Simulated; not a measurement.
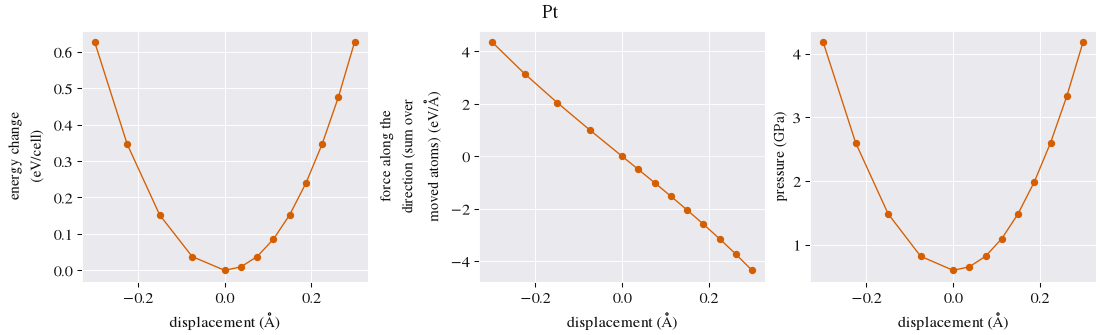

The picture above shows the energy change, force along the direction (sum over moved atoms) and pressure against displacement for Pt, space group Fm-3m (No. 225).

Starting cell:
```xyz
8
Lattice="0.0000 3.9158 3.9158 3.9158 0.0000 3.9158 3.9158 3.9158 0.0000" Properties=species:S:1:pos:R:3 pbc="T T T"
Pt    0.0000    0.0000    0.0000
Pt    1.9579    1.9579    0.0000
Pt    1.9579    0.0000    1.9579
Pt    3.9158    1.9579    1.9579
Pt    0.0000    1.9579    1.9579
Pt    1.9579    3.9158    1.9579
Pt    1.9579    1.9579    3.9158
Pt    3.9158    3.9158    3.9158
```

Calculation: one atom of a crystal moved along a line, all else fixed, by plane-wave density functional theory with PAW datasets, free energies less that of the undisturbed cell, pressure positive in compression; scalar-relativistic. Level: PBEsol, no spin polarisation.

- wave cutoff: 420 eV
- k mesh: 10×10×10
- occupations: Gaussian
- smearing width: 0.15 eV
- k shift: (0, 0, 0) (mesh steps)
- start: as given
- moved atom: 1
- direction: (0.7071, 0.7071, 0) (Cartesian unit vector)

The points at displacement −0.225, −0.075, 0.15 and 0.3 follow from computed ones by symmetry.

> Does the undistorted structure sit at the bottom of the curve?

Yes: the energy rises on both sides of the starting structure, which is therefore a minimum along this path.

> Read off the course of the force along the direction (sum over moved atoms).

It falls from 4.35 eV/Å at displacement −0.3000 Å to −4.35 eV/Å at 0.3000 Å, and changes sign near 0.000 Å.

> Read off the course of the pressure.

It goes from 4.179 GPa at displacement −0.3000 Å to 4.179 GPa at 0.3000 Å, not monotonically, with a low of 0.596 GPa at 0.0000 Å.

> What does the calculation give for the harmonic force constant k (E = k x²/2 near the start)?

13.4 eV/Å².

Keep in mind: reference crystal is not relaxed.

Timing: 9 of the runs behind this (PBEsol single point; inputs of 8 atoms) took 9.3 to 95 s of wall time each (median 53 s), on 2 threads of Arm Neoverse V2 or Intel Xeon at 2.7 GHz. Launch command: `dft run input.yaml --threads 2 --pin off --max-ram 5120MiB --backend cpu --events-out ev --progress --plain --runs-dir out`. The hosts were shared, and the program was a development build.
